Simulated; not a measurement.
Given this structure:

```xyz
6
Lattice="3.3790 0.0000 0.0000 -1.6895 2.9263 0.0000 0.0000 0.0000 14.3339" Properties=species:S:1:pos:R:3 pbc="T T T"
W     0.0000    1.9509    3.5835
W     1.6895    0.9754   10.7504
S     0.0000    1.9509    9.2405
S     1.6895    0.9754    2.0736
S     0.0000    1.9509   12.2603
S     1.6895    0.9754    5.0934
```

Question: Before looking at a picture, describe the arrangement of atoms.

Answer: Formula: WS2. Its lattice is primitive hexagonal, its space group P6_3/mmc (No. 194). The arrangement is known as 2H molybdenite (MoS₂) type. Atoms per cell: 6 (2 W, 4 S). Each W atom is coordinated by six S in a distorted trigonal prismatic arrangement at 2.47 Å. About every S there are three W in a trigonal pyramidal arrangement at 2.47 Å. Some metal-metal contacts may not be counted. The contacts within bonding distance build WS2 layers parallel to (001).

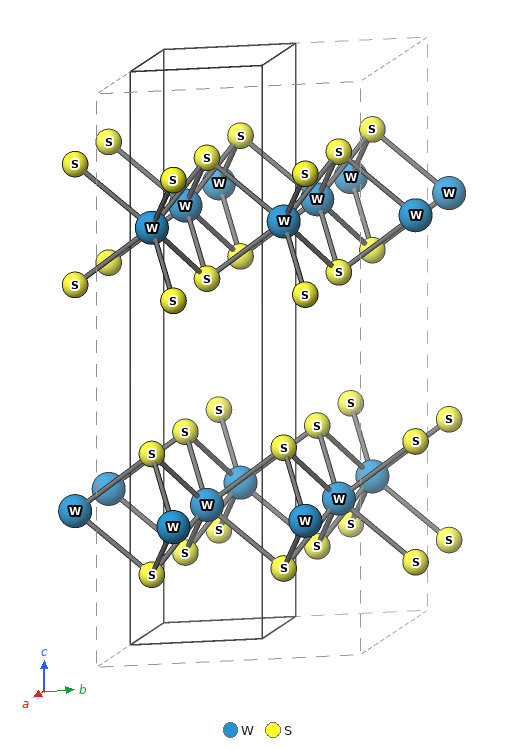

An orthographic ball-and-stick view of the structure, slightly off an axis. The structure is repeated 2×2×1 times; solid lines mark one conventional unit cell. Periodic images bonded to atoms of the box are shown as well. Colours: tungsten blue, sulfur yellow.

The initial geometry was a structure listed in the Materials Project. It was relaxed with DFT PBE, scalar-relativistic, plane waves, PAW under a constraint or pressure on the cell, so some stress remains.

At this level of theory the run's own cell isn't at rest (stretched, at -8 GPa), so its distances can differ from those at equilibrium, the more so the softer the solid.

Run time: the PBE cell relaxation behind this (6 atoms in its input) took 68 s of wall time on one thread of AMD EPYC (Zen 3), with a peak memory of 0.49 GiB. Command: `dft run input.yaml --threads 1 --pin off --max-ram 2560MiB --backend cpu --events-out ev --progress --plain --runs-dir out`. The host was shared, so the time is rough. The program was a development build.
